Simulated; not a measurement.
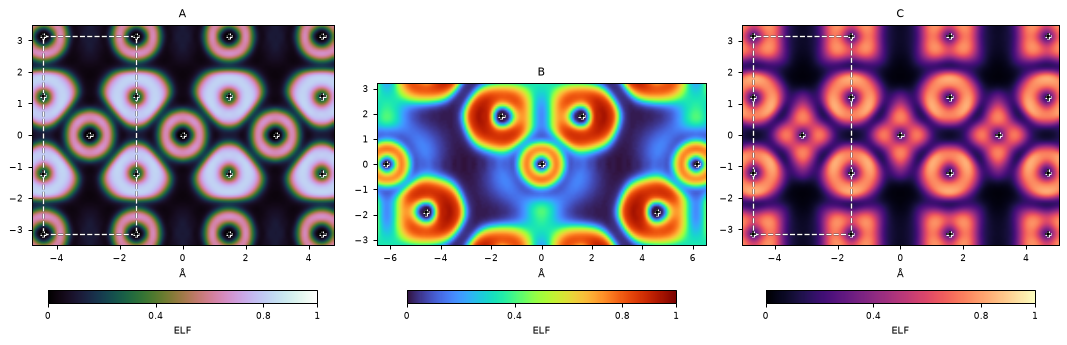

The ELF of 3 systems, each on a plane through atoms (crosses mark nuclei in the plane).

The calculation used DFT, PBE, PAW with the program's default frozen-core files, scalar-relativistic.

System 1: TiO₂, the (11̄0) plane of the conventional cell. Space group P4₂/mnm; changed on purpose from its base cell (equal xx and yy strain of -3 %, PAW files); not relaxed (largest force 0.5 eV/Å); computed pressure about 21 GPa in this cell; computed without spin polarisation.

```xyz
6
Lattice="4.4562 0.0000 0.0000 0.0000 4.4562 0.0000 0.0000 0.0000 2.9590" Properties=species:S:1:pos:R:3 pbc="T T T"
Ti    0.0000    0.0000    0.0000
Ti    2.2281    2.2281    1.4795
O     1.3636    1.3636    0.0000
O     0.8645    3.5917    1.4795
O     3.0926    3.0926    0.0000
O     3.5917    0.8645    1.4795
```

System 2: TaS₂, the (110) plane of the conventional cell. Space group P6₃/mmc; changed on purpose from its base cell (zz strain of +2 %, PAW files); not relaxed (largest force 0.4 eV/Å).

```
Ta S
1.0
     3.31400    0.00000    0.00000
    -1.65700    2.87001    0.00000
     0.00000    0.00000   12.33894
Ta S
2 4
Cartesian
  0.0000 0.0000 3.0847
  0.0000 0.0000 9.2542
  0.0000 1.9133 1.4955
  1.6570 0.9567 7.6649
  0.0000 1.9133 4.6740
  1.6570 0.9567 10.8435
```

System 3: IrO₂, the (11̄0) plane of the conventional cell. Space group P4₂/mnm; not relaxed (largest force 0.7 eV/Å); computed pressure about 14 GPa in this cell; computed without spin polarisation.

```
Ir O
1.0
     4.46880    0.00000    0.00000
     0.00000    4.46880    0.00000
     0.00000    0.00000    3.12489
Ir O
2 4
Direct
  0.00000 0.00000 0.00000
  0.50000 0.50000 0.50000
  0.31100 0.31100 0.00000
  0.18900 0.81100 0.50000
  0.68900 0.68900 0.00000
  0.81100 0.18900 0.50000
```

Question: Which map belongs to which system?

Answer: Panel A is system 1, TiO₂: the plane holds Ti and O. Ti–O (1.93 Å): the ELF peaks at about 0.85 in the valence shell of O, 0.6 Å from its nucleus, and is about 0.20 at the midpoint (no localised pair shows between them). Panel B is system 2, TaS₂: the plane holds Ta and S. Ta–S (2.49 Å): the ELF peaks at about 0.85 in the valence shell of S, 0.8 Å from its nucleus, and is about 0.45 at the midpoint. Panel C is system 3, IrO₂: the plane holds Ir and O. Ir–O (1.97 Å): the ELF peaks at about 0.85 in the valence shell of O, 0.6 Å from its nucleus, and is about 0.20 at the midpoint: no shared electron pair shows on this line.

Timing: 3 timed runs behind this (inputs of 6 atoms) took 2.8 to 6.1 s of wall time each, on 2 threads of Intel Xeon Platinum 8488C (Sapphire Rapids). Launch command of the longest: `dft run input.yaml --threads 2 --pin off --max-ram 6144MiB --backend cpu --events-out ev --progress --plain --runs-dir out`. The hosts were shared with other jobs. The program was a development build.
